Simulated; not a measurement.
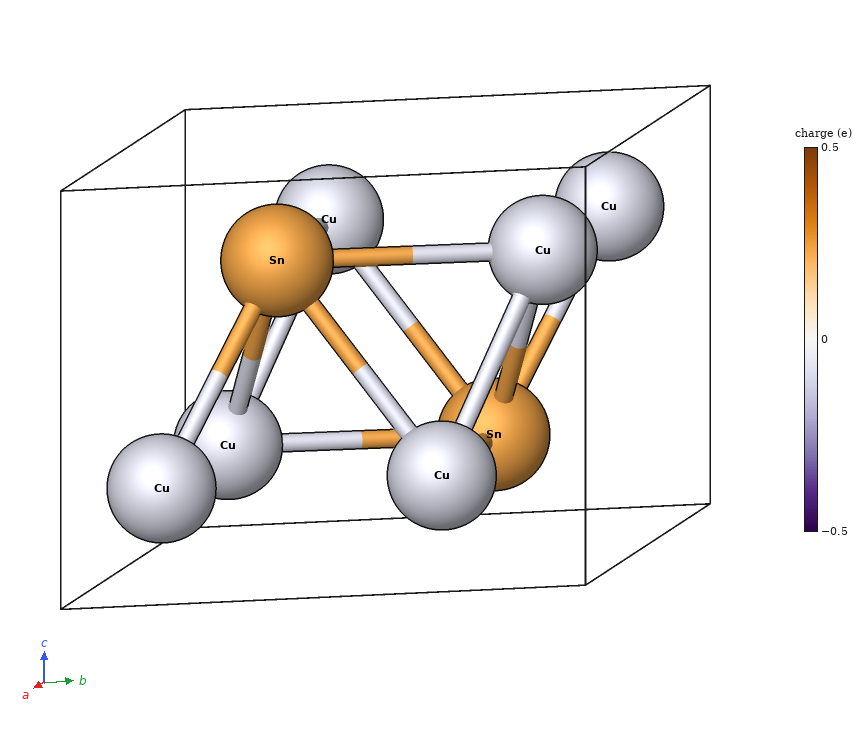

Ball-and-stick representation of a periodic structure, projected slightly off an axis. The simulation cell is drawn as a box. The atoms of this Cu₃Sn cell are coloured by their Bader charge.

Run with DFT PBE, scalar-relativistic, plane waves, PAW and these settings: E_cut = 420 eV, the zone sampled with 12×12×10 points, Gaussian smearing of 0.1 eV, no spin polarisation.

Summarise the charge transfer.

Answer. Most positive: Sn; most negative: Cu. Charges: about Cu -0.1 e; Sn +0.2 e. Little charge moves, as in a metallic or covalent solid.

The structure comes from a structure listed in the Materials Project. Earlier steps of the study may have refined or changed the cell and positions. A calculation with the program used it as input.

Timing: the PBE single point behind this (8 atoms in its input) took 2.3 min (wall time) on one thread of Intel Xeon 6975P-C (Granite Rapids), with a peak memory of 1.5 GiB. The host was shared with other jobs. The program was a development build.
